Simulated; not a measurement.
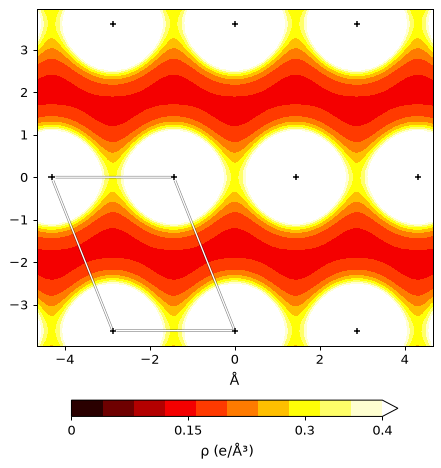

The valence charge density (pseudo) on a plane through atoms (crosses mark nuclei in the plane).

The calculation used an electronic-structure code, DFT PBEsol, scalar-relativistic, plane waves, PAW.

Candidates:
A. BiPt, a = 4.36 Å, b = 4.36 Å, c = 5.49 Å, α = 90.00°, β = 90.00°, γ = 120.00°. Space group P6₃/mmc.
B. Mo, a = 2.87 Å, b = 2.87 Å, c = 2.62 Å, α = 90.00°, β = 90.00°, γ = 120.00°. Space group P6/mmm; a structure from a database of computed crystals, not necessarily the ambient phase; changed on purpose from its base cell (strain +0.050 along x and y, +0.025 along z, atoms carried along); computed pressure about −24 GPa in this cell; computed without spin polarisation.
C. NbB₂, a = 3.12 Å, b = 3.12 Å, c = 3.32 Å, α = 90.00°, β = 90.00°, γ = 120.00°. Space group P6/mmm; changed on purpose from its base cell (volume × 1.03, shape and atoms relaxed); computed pressure about −8 GPa in this cell; computed without spin polarisation.

Which system is this?

Candidate B: Mo on the (101) plane of the conventional cell, which holds Mo. Mo–Mo (2.87 Å): ρ at the midpoint is about 0.31 e/Å³.

Wall time of the runs: PBEsol fixed-volume relaxation (3 atoms), 22 s; PBEsol single point (2 runs), 6.5 s to 1.8 min each. They ran on one thread of Arm Neoverse V1. The times give a sense of scale, and aren't a controlled comparison. The hosts were shared with other jobs. The program was a development build.
